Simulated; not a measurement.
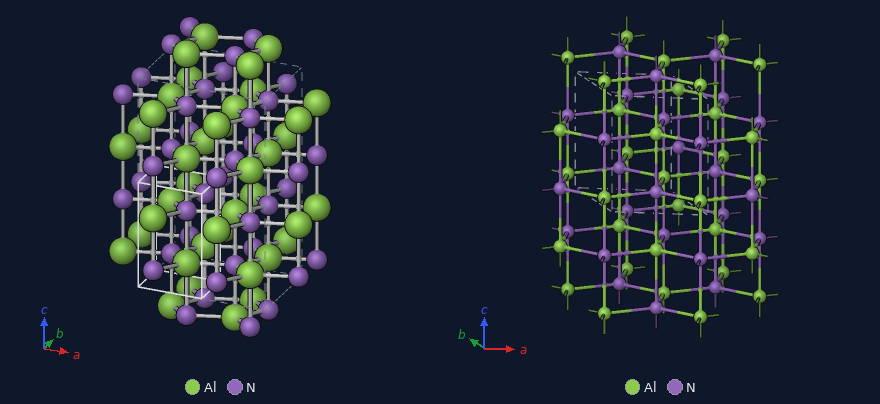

Left: the structure. Right: its underlying net. Nodes are coloured by element. Short stubs are edges that leave the cut-out.

AlN (space group P6_3/mmc, No. 194). Coordinates: coordinates from a relaxation at fixed volume with DFT PBE, scalar-relativistic, plane waves, PAW.

Bonds are taken as Al–N below 2.2 Å. Simplification: prune 0- and 1-connected atoms, fold 2-connected ones into links.

The result is a uninodal 5-connected, three-periodic net: Al and N are 5-connected nodes. It is the bnn net, known from eclipsed honeycomb layers linked along c. It is a single net, without interpenetration.

```
    node  links  point symbol              coordination sequence
Al and N      5       4^6.6^4  5 14 29 50 77 110 149 194 245 302
```

The PBE fixed-volume relaxation behind this (4 atoms in its input) took 5.7 s (wall time) on one thread of Arm Neoverse V1. The host was shared with other jobs. The program was a development build.
